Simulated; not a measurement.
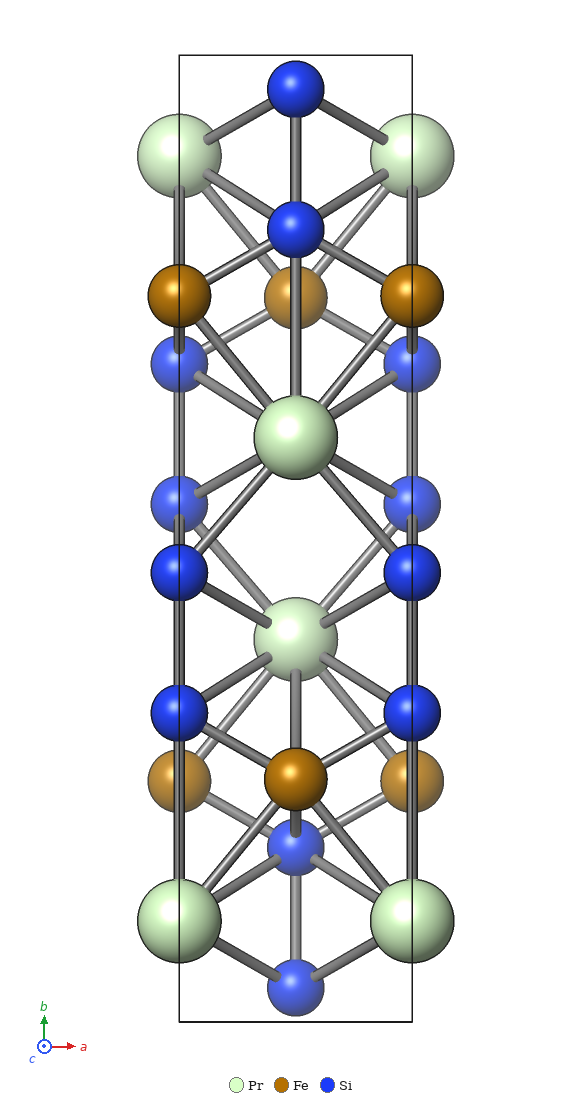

An orthographic ball-and-stick view of the structure, along the c axis. The conventional unit cell is outlined; an atom on or near a face, edge or corner is repeated at each equivalent position.

The cell measures a = 4.10 Å, b = 17.03 Å, c = 4.01 Å, α = 90.00°, β = 90.00°, γ = 90.00°.

The composition is PrFeSi2.

**Lattice type?**

Base-centred orthorhombic.

**How far does the bonding extend?**

The bonds build a three-dimensional framework.

Note that this is a structure as deposited in the Crystallography Open Database, scaled to 99.9 % of the listed volume, and that it hasn't been relaxed. A calculation with the program used it as input.

At this level of theory the cell isn't at rest (compressed, at 7 GPa), so its distances can differ from those at equilibrium, the more so the softer the solid.

Time and hardware: the run behind this (8 atoms in its input) took 13 min on one thread of Arm Neoverse V1, with a peak memory of 1.1 GiB. The host was shared with other jobs. The program was a development build.
